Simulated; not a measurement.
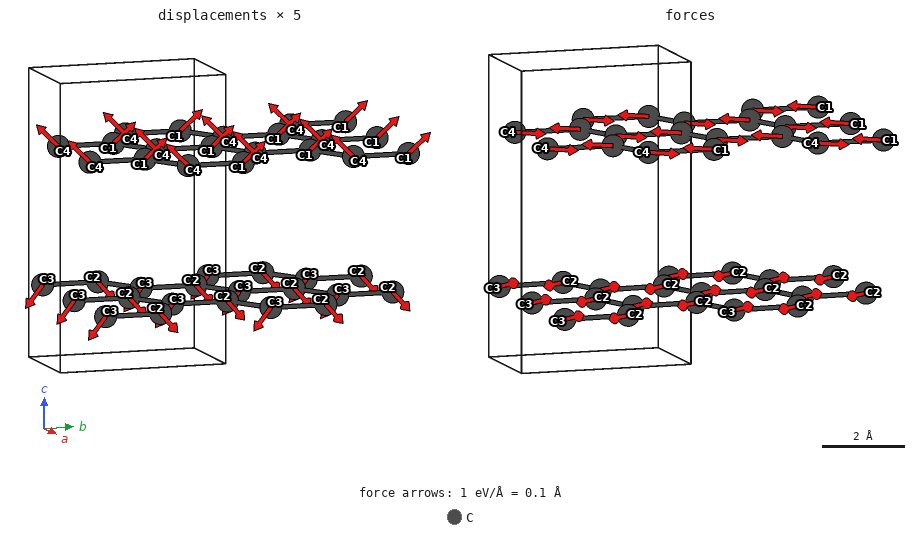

Left: a symmetric starting cell of C, with red arrows for the displacements applied to it (without the part that the change of the cell carries along). Right: the displaced structure with the computed forces. Besides, the cell is strained by +4.5 % along c, +3.6 % along a, +2.6 % along b (volume +11.1 %). A ball-and-stick model of the conventional cell (2 times the calculation's cell), repeated 2 × 2 × 1 with one cell outlined, seen slightly off an axis. Lengths and directions refer to the drawn axes.

Level of theory: DFT PBEsol, scalar-relativistic, plane waves, PAW. (plane-wave cutoff 420 eV; k-point mesh 21 × 21 × 6; occupations gaussian; smearing width 0.1 eV; no spin polarisation)

> Where do the forces point?

Atoms are displaced by 0.16 Å relative to the cell: C1 0.16 Å roughly along [1 2 1]. No relaxation follows. The starting cell wasn't computed here and needn't be at equilibrium, so the pressure needn't be due to the change alone. Near-neighbour distances before and after: C–C 1.418 → 1.302 to 1.663 Å. The space group (tolerance 0.01 Å) goes from Cmme (No. 67) to C222 (No. 21). The pressure is −5.9 GPa (not all of it need come from the change, since the unchanged cell can be under pressure at this level too). The principal stresses (compression positive) are 0.6 GPa along c, −3.4 GPa along a, −14.8 GPa along b. The largest forces, 8.2 eV/Å, act on C1, C2, C3 and C4; on C1 it points along [−1 −1 0]. The forces point partly back along the displacements (cosine −0.69).

Time and hardware: the PBEsol single point behind this (4 atoms in its input) needed 35 s of wall time on one thread (processor not recorded). The program was a development build.
